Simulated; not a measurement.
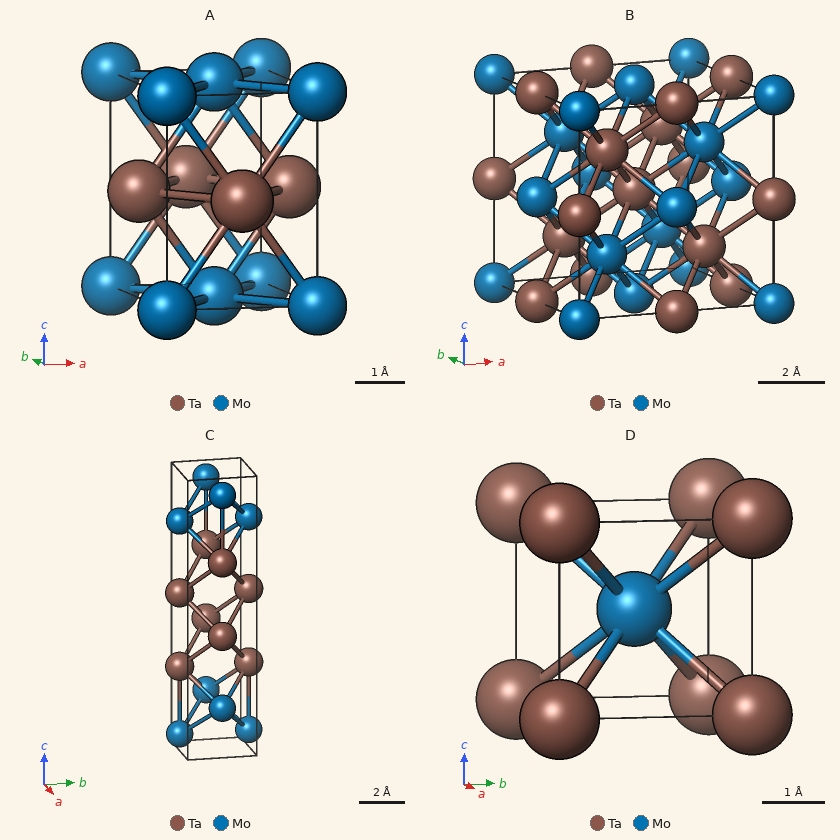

Four structures of TaMo, each relaxed to rest (conventional cells in solid outline, small ones repeated, each panel with its own scale). Method: DFT PBE, scalar-relativistic, plane waves, PAW, without spin polarisation.

**Give the type and space group of each panel.**

A: 4 atoms a cell on a base-centred orthorhombic lattice, Cmmm; B: 16 atoms a cell on a face-centred cubic lattice, Fd-3m; C: 8 atoms a cell on a primitive tetragonal lattice, P4/nmm; D: caesium chloride (CsCl, B2) type, Pm-3m.

**Which of these is lowest in energy, and how far above it do the others lie?**

D, then A (+89 meV/atom), B (+100 meV/atom) and C (+120 meV/atom), energies at zero smearing.

**Collect the results in a table.**

| panel | structure | E − E(lowest) (meV/atom) | volume (Å³/atom) | gap (eV) |
| --- | --- | --- | --- | --- |
| D | Pm-3m | 0 | 16.9 | metal |
| A | Cmmm | 89 | 16.9 | metal |
| B | Fd-3m | 100 | 16.9 | metal |
| C | P4/nmm | 120 | 17.0 | metal |

Some of these may be structure types tried for this composition rather than known phases, and the most stable form need not be among them. Gaps are taken on the k-mesh, the band path or extra points of each run.

Cost: 4 timed runs behind this (PBE cell relaxation; inputs of 2 to 8 atoms) needed 28 s to 2.5 min of wall time each, on 1 to 2 threads of Arm Neoverse V2 (where recorded). Launch command of the longest: `dft run input.yaml --threads 2 --pin off --max-ram 5120MiB --backend cpu --events-out ev --progress --plain --runs-dir out`. Some hosts were shared with other jobs. The program was a development build.
